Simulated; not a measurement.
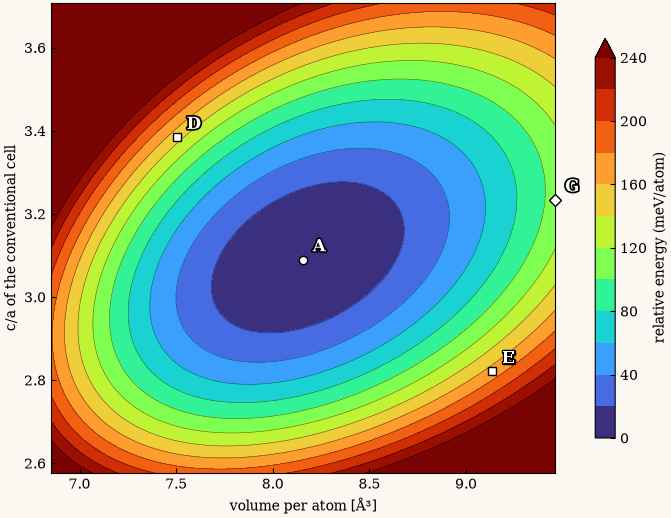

AlBO3 (R-3c, No. 167; 10 atoms in the cell). 
- The energy is mapped over volume and the cell's shape.
- The first coordinate is: volume per atom; the second: c/a of the conventional cell.
- Nothing is relaxed (fractional coordinates fixed).
- Grid: 9 × 9 points.
- Points are written as (first, second).
- Energies: meV/atom, counted from the lowest grid point.
- Theory: DFT PBE, scalar-relativistic, plane waves, PAW. Settings: cutoff 520 eV, k-mesh 9×9×9, gaussian smearing 0.05 eV, no spin polarisation.

In the figure: filled contours, one colour for all values above the top of the scale, lettered points. Between grid points the surface is interpolated.

Q: What kind of point is each of A, D, E: minimum, saddle, maximum or slope?

A: A: minimum; D: on a slope; E: on a slope. (In these two coordinates alone; a stationary point may lie a little off the grid point.)

Q: Rank the lettered points by energy, lowest first.

A: A (0 meV/atom), G (108 meV/atom), D (148 meV/atom), E (168 meV/atom).

Cost: the run behind this (10 atoms in its input) took 10 min on 2 threads of Arm Neoverse V2. The command was `dft run input.yaml --threads 2 --pin off --max-ram 4096MiB --backend cpu --events-out ev --progress --plain --runs-dir out`. The host was shared, and the program was a development build.
